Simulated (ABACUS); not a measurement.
## Band-structure run of MgB$_{2}$

- system: MgB$_{2}$ (P6/mmm, 3 atoms in the cell)
- method: Kohn-Sham DFT of a periodic cell, r2SCAN, SG15 ONCV 1.2 PBE, no spin polarisation (ABACUS 3.10.1)

The structure derives from an entry of the Crystallography Open Database. It belongs to a series of runs on one base structure; here: bands on the converged density.

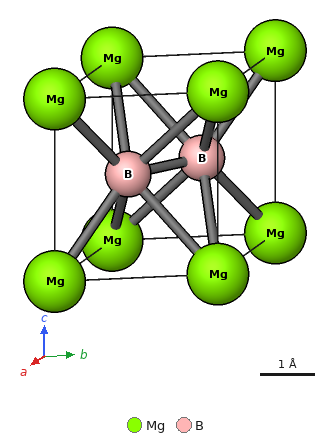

*The input geometry (ball-and-stick view of the cell of the calculation, seen slightly off an axis). An atom can appear more than once, as a periodic image.*

Near neighbours in the periodic cell (some may lie outside the picture): Mg has 12 B at 2.51 Å; B has 3 B at 1.78 Å and 6 Mg at 2.51 Å.

## Input file
```
INPUT_PARAMETERS
suffix              MgB2
calculation         nscf
basis_type          pw
pseudo_dir          ./
symmetry            -1
dft_functional      MGGA_X_R2SCAN+MGGA_C_R2SCAN
ecutwfc             97.0
pseudo_rcut         7
nspin               1
nbands              18
ks_solver           dav
smearing_method     fd
smearing_sigma      0.00367493
scf_thr             1e-08
scf_nmax            100
mixing_type         broyden
mixing_beta         0.7
mixing_tau          1
init_chg            file
pw_diag_thr         1e-07
out_band            1
kpar                4
```

## File STRU
```
ATOMIC_SPECIES
Mg 24.3050 Mg_ONCV_PBE-1.2.upf
B 10.8100 B_ONCV_PBE-1.2.upf

LATTICE_CONSTANT
1.8897261246

LATTICE_VECTORS
3.0850000000 0.0000000000 0.0000000000
-1.5425000000 2.6716883707 0.0000000000
0.0000000000 0.0000000000 3.5230000000

ATOMIC_POSITIONS
Direct

Mg
0.0
1
0.0000000000 0.0000000000 0.0000000000 1 1 1

B
0.0
2
0.6666666667 0.3333333333 0.5000000000 1 1 1
0.3333333333 0.6666666667 0.5000000000 1 1 1
```

## File KPT
```
K_POINTS
12
Line
0.00000000 0.00000000 0.00000000 10 // G
0.50000000 0.00000000 0.00000000 10 // M
0.33333333 0.33333333 0.00000000 10 // K
0.00000000 0.00000000 0.00000000 10 // G
0.00000000 0.00000000 0.50000000 10 // A
0.50000000 0.00000000 0.50000000 10 // L
0.33333333 0.33333333 0.50000000 10 // H
0.00000000 0.00000000 0.50000000 1 // A
0.50000000 0.00000000 0.50000000 10 // L
0.50000000 0.00000000 0.00000000 1 // M
0.33333333 0.33333333 0.00000000 10 // K
0.33333333 0.33333333 0.50000000 1 // H
```

Command:
```bash
OMP_NUM_THREADS=1 mpirun -np 4 abacus > log
```

## Log
```
ABACUS v3.10.1

               Atomic-orbital Based Ab-initio Computation at UStc

 ------------------------------------------------------------------------------------

 READING GENERAL INFORMATION
                           global_out_dir = OUT.MgB2/
                           global_in_card = INPUT
                               pseudo_dir = ./
                              orbital_dir =
                                    DSIZE = 4
                                    GSIZE = 1

 READING UNITCELL INFORMATION
                                    ntype = 2
                  lattice constant (Bohr) = 1.88973
              lattice constant (Angstrom) = 1

 READING ATOM TYPE 1
                               atom label = Mg
                      L=0, number of zeta = 1
                      L=1, number of zeta = 1
                      L=2, number of zeta = 1
             number of atom for this type = 1

 READING ATOM TYPE 2
                               atom label = B
                      L=0, number of zeta = 1
                      L=1, number of zeta = 1
                      L=2, number of zeta = 1
             number of atom for this type = 2

                        TOTAL ATOM NUMBER = 3
DIRECT COORDINATES
    atom                   x                   y                   z     mag                  vx                  vy                  vz
taud_Mg1            0.0000000000        0.0000000000        0.0000000000  0.0000        0.0000000000        0.0000000000        0.0000000000
taud_B1            0.6666666667        0.3333333333        0.5000000000  0.0000        0.0000000000        0.0000000000        0.0000000000
taud_B2            0.3333333333        0.6666666667        0.5000000000  0.0000        0.0000000000        0.0000000000        0.0000000000

                          Volume (Bohr^3) = 195.952
                             Volume (A^3) = 29.0371

 Lattice vectors: (Cartesian coordinate: in unit of a_0)
               +3.085                  +0                  +0
              -1.5425            +2.67169                  +0
                   +0                  +0              +3.523
 Reciprocal vectors: (Cartesian coordinate: in unit of 2 pi/a_0)
            +0.324149           +0.187148                  -0
                   -0           +0.374295                  -0
                   +0                  -0           +0.283849
 The esolver type has been set to : ksdft_pw

                PAO radial cut off (Bohr) = 7

 Read in pseudopotential file is Mg_ONCV_PBE-1.2.upf
                     pseudopotential type = NC
          exchange-correlation functional = PBE
                 nonlocal core correction = 0
                        valence electrons = 10
                                     lmax = 1
                           number of zeta = 0
                     number of projectors = 4
                           L of projector = 0
                           L of projector = 0
                           L of projector = 1
                           L of projector = 1
 XC functional updated to : MGGA_X_R2SCAN+MGGA_C_R2SCAN
          exchange-correlation functional = MGGA_X_R2SCAN+MGGA_C_R2SCAN
                PAO radial cut off (Bohr) = 7

 Read in pseudopotential file is B_ONCV_PBE-1.2.upf
                     pseudopotential type = NC
          exchange-correlation functional = PBE
                 nonlocal core correction = 0
                        valence electrons = 3
                                     lmax = 1
                           number of zeta = 0
                     number of projectors = 4
                           L of projector = 0
                           L of projector = 0
                           L of projector = 1
                           L of projector = 1
 XC functional updated to : MGGA_X_R2SCAN+MGGA_C_R2SCAN
          exchange-correlation functional = MGGA_X_R2SCAN+MGGA_C_R2SCAN
     initial pseudo atomic orbital number = 0

 SETUP THE ELECTRONS NUMBER
            electron number of element Mg = 10
      total electron number of element Mg = 10
             electron number of element B = 3
       total electron number of element B = 6
            AUTOSET number of electrons:  = 16
                           occupied bands = 8
                                   NBANDS = 18
                                   NLOCAL = 27

%%%%%%%%%%%%%%%%%%%%%%%%%%%%%%%%%%%%%%%%%%%%%%%%%%%%%%%%%%%%%%%%%%%%%%%%%%%%%%%%%%%%%%%%%%%%%%%%%%%%%%%%%%
 Warning: the number of valence electrons in pseudopotential > 2 for Mg: [Ne] 3s2
 Pseudopotentials with additional electrons can yield (more) accurate outcomes, but may be less efficient.
 If you're confident that your chosen pseudopotential is appropriate, you can safely ignore this warning.
%%%%%%%%%%%%%%%%%%%%%%%%%%%%%%%%%%%%%%%%%%%%%%%%%%%%%%%%%%%%%%%%%%%%%%%%%%%%%%%%%%%%%%%%%%%%%%%%%%%%%%%%%%

 SETUP THE PLANE WAVE BASIS
 energy cutoff for charge/potential (unit:Ry) = 388
            fft grid for charge/potential = [ 40, 40, 45 ]
                        fft grid division = [ 1, 1, 1 ]
        big fft grid for charge/potential = [ 40, 40, 45 ]
                                     nbxx = 72000
                                     nrxx = 72000

 SETUP PLANE WAVES FOR CHARGE/POTENTIAL
                    number of plane waves = 25313
                         number of sticks = 913

 PARALLEL PW FOR CHARGE/POTENTIAL
     PROC   COLUMNS(POT)             PW
        1            913          25313
 --------------- sum -------------------
        1            913          25313
                            number of |g| = 1214
                                  max |g| = 35.0957
                                  min |g| = 0

----------- Double Check Mixing Parameters Begin ------------
mixing_type: broyden
mixing_beta: 0.7
mixing_gg0: 1
mixing_gg0_min: 0.1
mixing_ndim: 8
----------- Double Check Mixing Parameters End ------------

 SETUP K-POINTS
                                    nspin = 1
                                   nkstot = 93
K-POINTS DIRECT COORDINATES
 KPOINTS    DIRECT_X    DIRECT_Y    DIRECT_Z  WEIGHT
       1  0.00000000  0.00000000  0.00000000  1.0000
       2  0.05000000  0.00000000  0.00000000  1.0000
       3  0.10000000  0.00000000  0.00000000  1.0000
       4  0.15000000  0.00000000  0.00000000  1.0000
       5  0.20000000  0.00000000  0.00000000  1.0000
       6  0.25000000  0.00000000  0.00000000  1.0000
       7  0.30000000  0.00000000  0.00000000  1.0000
       8  0.35000000  0.00000000  0.00000000  1.0000
       9  0.40000000  0.00000000  0.00000000  1.0000
      10  0.45000000  0.00000000  0.00000000  1.0000
      11  0.50000000  0.00000000  0.00000000  1.0000
      12  0.48333333  0.03333333  0.00000000  1.0000
      13  0.46666667  0.06666667  0.00000000  1.0000
      14  0.45000000  0.10000000  0.00000000  1.0000
      15  0.43333333  0.13333333  0.00000000  1.0000
      16  0.41666666  0.16666666  0.00000000  1.0000
      17  0.40000000  0.20000000  0.00000000  1.0000
      18  0.38333333  0.23333333  0.00000000  1.0000
      19  0.36666666  0.26666666  0.00000000  1.0000
      20  0.35000000  0.30000000  0.00000000  1.0000
      21  0.33333333  0.33333333  0.00000000  1.0000
      22  0.30000000  0.30000000  0.00000000  1.0000
      23  0.26666666  0.26666666  0.00000000  1.0000
      24  0.23333333  0.23333333  0.00000000  1.0000
      25  0.20000000  0.20000000  0.00000000  1.0000
      26  0.16666666  0.16666666  0.00000000  1.0000
      27  0.13333333  0.13333333  0.00000000  1.0000
      28  0.10000000  0.10000000  0.00000000  1.0000
      29  0.06666667  0.06666667  0.00000000  1.0000
      30  0.03333333  0.03333333  0.00000000  1.0000
[... 63 further k points ...]

           k-point number in this process = 24
       minimum distributed K point number = 23

[... K-POINTS CARTESIAN COORDINATES: 24 rows ...]

[... K-POINTS DIRECT COORDINATES: 24 rows ...]

 SETUP PLANE WAVES FOR WAVE FUNCTIONS
     energy cutoff for wavefunc (unit:Ry) = 97
              fft grid for wave functions = [ 40, 40, 45 ]
                    number of plane waves = 3863
                         number of sticks = 253

 PARALLEL PW FOR WAVE FUNCTIONS
     PROC   COLUMNS(POT)             PW
        1            253           3863
 --------------- sum -------------------
        1            253           3863

 SETUP NONLOCAL PSEUDOPOTENTIALS IN PLANE WAVE BASIS
 Mg non-local projectors:
 projector 1 L=0
 projector 2 L=0
 projector 3 L=1
 projector 4 L=1
 B non-local projectors:
 projector 1 L=0
 projector 2 L=0
 projector 3 L=1
 projector 4 L=1
      TOTAL NUMBER OF NONLOCAL PROJECTORS = 24

 Init Non-Local PseudoPotential table :
 Init Non-Local-Pseudopotential done.

                                     npwx = 3188

 -------------------------------------------
 NONSELF-CONSISTENT
 -------------------------------------------
                                 init_chg = file
 try to read charge from file
 Read in the charge density: OUT.MgB2//MgB2-CHARGE-DENSITY.restart
 try to read kinetic energy density from file
 Read in the kinetic energy density: OUT.MgB2//MgB2-TAU-DENSITY.restart

 PW ALGORITHM --------------- ION=   1  ELEC=   1--------------------------------
 k(1/93) Iter steps (avg)=23 threshold=1e-07
 k(2/93) Iter steps (avg)=19 threshold=1e-07
 k(3/93) Iter steps (avg)=16 threshold=1e-07
 k(4/93) Iter steps (avg)=14 threshold=1e-07
 k(5/93) Iter steps (avg)=12 threshold=1e-07
 k(6/93) Iter steps (avg)=13 threshold=1e-07
 k(7/93) Iter steps (avg)=17 threshold=1e-07
 k(8/93) Iter steps (avg)=18 threshold=1e-07
 k(9/93) Iter steps (avg)=20 threshold=1e-07
 k(10/93) Iter steps (avg)=17 threshold=1e-07
 k(11/93) Iter steps (avg)=17 threshold=1e-07
 k(12/93) Iter steps (avg)=16 threshold=1e-07
 k(13/93) Iter steps (avg)=17 threshold=1e-07
 k(14/93) Iter steps (avg)=18 threshold=1e-07
 k(15/93) Iter steps (avg)=18 threshold=1e-07
 k(16/93) Iter steps (avg)=17 threshold=1e-07
 k(17/93) Iter steps (avg)=16 threshold=1e-07
 k(18/93) Iter steps (avg)=17 threshold=1e-07
 k(19/93) Iter steps (avg)=19 threshold=1e-07
 k(20/93) Iter steps (avg)=22 threshold=1e-07
 k(21/93) Iter steps (avg)=19 threshold=1e-07
 k(22/93) Iter steps (avg)=19 threshold=1e-07
 k(23/93) Iter steps (avg)=18 threshold=1e-07
 k(24/93) Iter steps (avg)=15 threshold=1e-07
[... levels at 24 k points of this process ...]

 Density error is 0.00000000000
                          Error Threshold = 1.00000000000e-07
----------------------------------------------------------
     Energy           Rydberg                 eV
----------------------------------------------------------
 E_KohnSham     -120.0344731743      -1633.1527915981
 E_KS(sigma->0) -120.0340021325      -1633.1463827456
 E_Harris       -120.0344731743      -1633.1527915981
 E_band         -22.3362486854       -303.9002540659
 E_one_elec     -58.2269325070       -792.2180591571
 E_Hartree      30.4989249455        414.9591621325
 E_xc           -18.4495995107       -251.0196791642
 E_Ewald        -73.8559240183       -1004.8613977043
 E_entropy(-TS) -0.0009420836        -0.0128177051
 E_descf        0.0000000000         0.0000000000
 E_exx          0.0000000000         0.0000000000
 E_Fermi        0.7479435471         10.1762940230
----------------------------------------------------------

 charge density convergence is achieved
 final etot is -1633.1527916 eV
 EFERMI = 10.176294023 eV

 STATE ENERGY(eV) AND OCCUPATIONS    NSPIN == 1
 1/24 kpoint (Cartesian) = 0.0000 0.0000 0.0000 (3135 pws)
       1       -68.8250      0.0215054
       2       -33.7105      0.0215054
       3       -33.7105      0.0215054
       4       -33.6805      0.0215054
       5       -3.63093      0.0215054
       6        6.55848      0.0215054
       7        10.0229      0.0205499
       8        10.0229      0.0205499
       9        11.6023    8.83380e-15
      10        16.3369    6.64397e-56
      11        16.3369    6.64397e-56
      12        17.9252    1.06352e-69
      13        20.4344        0.00000
      14        23.4533        0.00000
      15        26.9374        0.00000
      16        26.9374        0.00000
      17        29.6819        0.00000
      18        29.6819        0.00000

 2/24 kpoint (Cartesian) = 0.016207 0.0093574 0.0000 (3129 pws)
       1       -68.8249      0.0215054
       2       -33.7114      0.0215054
       3       -33.7107      0.0215054
       4       -33.6803      0.0215054
       5       -3.58487      0.0215054
       6        6.60323      0.0215054
       7        9.76747      0.0214993
       8        9.90687      0.0214076
       9        11.6422    3.98179e-15
      10        16.3253    8.37178e-56
      11        16.5470    9.93165e-58
      12        18.0451    9.66217e-71
      13        20.2560        0.00000
      14        23.6804        0.00000
      15        26.6929        0.00000
      16        26.8450        0.00000
      17        28.5947        0.00000
      18        28.9843        0.00000

 3/24 kpoint (Cartesian) = 0.032415 0.018715 0.0000 (3138 pws)
       1       -68.8247      0.0215054
       2       -33.7142      0.0215054
       3       -33.7114      0.0215054
       4       -33.6799      0.0215054
       5       -3.44693      0.0215054
       6        6.73714      0.0215054
       7        9.08710      0.0215054
       8        9.60212      0.0215052
       9        11.7660    3.34489e-16
      10        16.2062    9.07189e-55
      11        17.1330    8.07835e-63
      12        18.4253    4.81403e-74
      13        19.7470    1.59358e-85
      14        24.3141        0.00000
      15        26.1062        0.00000
      16        26.6054        0.00000
      17        27.3618        0.00000
      18        28.0890        0.00000

 4/24 kpoint (Cartesian) = 0.048622 0.028072 0.0000 (3144 pws)
       1       -68.8244      0.0215054
       2       -33.7186      0.0215054
       3       -33.7124      0.0215054
       4       -33.6792      0.0215054
       5       -3.21774      0.0215054
       6        6.95913      0.0215054
       7        8.14888      0.0215054
       8        9.19621      0.0215054
       9        11.9742    5.20424e-18
      10        15.9508    1.49765e-52
      11        18.0031    2.23800e-70
      12        18.9643    1.00245e-78
      13        18.9757    7.98176e-79
      14        25.2201        0.00000
      15        25.4604        0.00000
      16        26.2921        0.00000
      17        26.3242        0.00000
      18        27.2778        0.00000

 5/24 kpoint (Cartesian) = 0.064830 0.037430 0.0000 (3146 pws)
       1       -68.8239      0.0215054
       2       -33.7241      0.0215054
       3       -33.7137      0.0215054
       4       -33.6784      0.0215054
       5       -2.89843      0.0215054
       6        7.08615      0.0215054
       7        7.26699      0.0215054
       8        8.76437      0.0215054
       9        12.2590    1.74789e-20
      10        15.6381    7.79953e-50
      11        18.0281    1.35631e-70
      12        19.0739    1.11858e-79
      13        19.4386    7.60324e-83
      14        24.8924        0.00000
      15        25.4835        0.00000
      16        25.9656        0.00000
      17        26.3573        0.00000
      18        26.5694        0.00000

 6/24 kpoint (Cartesian) = 0.081037 0.046787 0.0000 (3160 pws)
       1       -68.8234      0.0215054
       2       -33.7302      0.0215054
       3       -33.7152      0.0215054
       4       -33.6774      0.0215054
       5       -2.49064      0.0215054
       6        5.98018      0.0215054
       7        7.65657      0.0215054
       8        8.35510      0.0215054
       9        12.6060    1.69114e-23
      10        15.3391    3.08387e-47
      11        16.9880    1.46966e-61
      12        19.6236    1.87961e-84
      13        20.2821        0.00000
      14        24.7170        0.00000
      15        24.8175        0.00000
      16        25.6636        0.00000
      17        25.9680        0.00000
      18        27.4632        0.00000

[... levels at 18 further k points ...]

 --------------------------------------------
 !FINAL_ETOT_IS -1633.152791598138 eV
 --------------------------------------------

 Output bands in file: OUT.MgB2/BANDS_1.dat
```

## Standard output
```
Total thread number: 4,Local thread limit: 96
                              ABACUS v3.10.1

               Atomic-orbital Based Ab-initio Computation at UStc

 dft_functional readin is: MGGA_X_R2SCAN+MGGA_C_R2SCAN
 dft_functional in pseudopot file is: PBE
 Please make sure this is what you need
 dft_functional readin is: MGGA_X_R2SCAN+MGGA_C_R2SCAN
 dft_functional in pseudopot file is: PBE
 Please make sure this is what you need

%%%%%%%%%%%%%%%%%%%%%%%%%%%%%%%%%%%%%%%%%%%%%%%%%%%%%%%%%%%%%%%%%%%%%%%%%%%%%%%%%%%%%%%%%%%%%%%%%%%%%%%%%
 Warning: the number of valence electrons in pseudopotential > 2 for Mg: [Ne] 3s2
 Pseudopotentials with additional electrons can yield (more) accurate outcomes, but may be less efficient.
 If you're confident that your chosen pseudopotential is appropriate, you can safely ignore this warning.
%%%%%%%%%%%%%%%%%%%%%%%%%%%%%%%%%%%%%%%%%%%%%%%%%%%%%%%%%%%%%%%%%%%%%%%%%%%%%%%%%%%%%%%%%%%%%%%%%%%%%%%%%

 UNIFORM GRID DIM        : 40 * 40 * 45
 UNIFORM GRID DIM(BIG)   : 40 * 40 * 45
func,idMGGA_X_R2SCAN 497
func,idMGGA_C_R2SCAN 498
 ---------------------------------------------------------
 ---------------------------------------------------------
 SPIN    KPOINTS         PROCESSORS  THREADS
 1       93              4           4
 ---------------------------------------------------------
 Use plane wave basis
 ---------------------------------------------------------
 ELEMENT NATOM       XC
 Mg      1
 B       2
 ---------------------------------------------------------
 Initial plane wave basis and FFT box
 ---------------------------------------------------------
 -------------------------------------------
 NONSELF-CONSISTENT :
 -------------------------------------------
 START CHARGE      : file
 ITER       ETOT/eV          EDIFF/eV         DRHO         DKIN     TIME/s
 DA1     -1.63315279e+03   0.00000000e+00   0.0000e+00   0.0000e+00  25.80
```

## Results in brief

- outcome: converged
- space group (tolerance 0.01 Å): P6/mmm (191)
- electrons treated: 16
- hardware: 4 threads of Intel Xeon (Sapphire Rapids), 64 GiB of memory available, shared host
- wall time: 26 s (CPU time 1.7 min)
- peak memory: 0.4 GiB
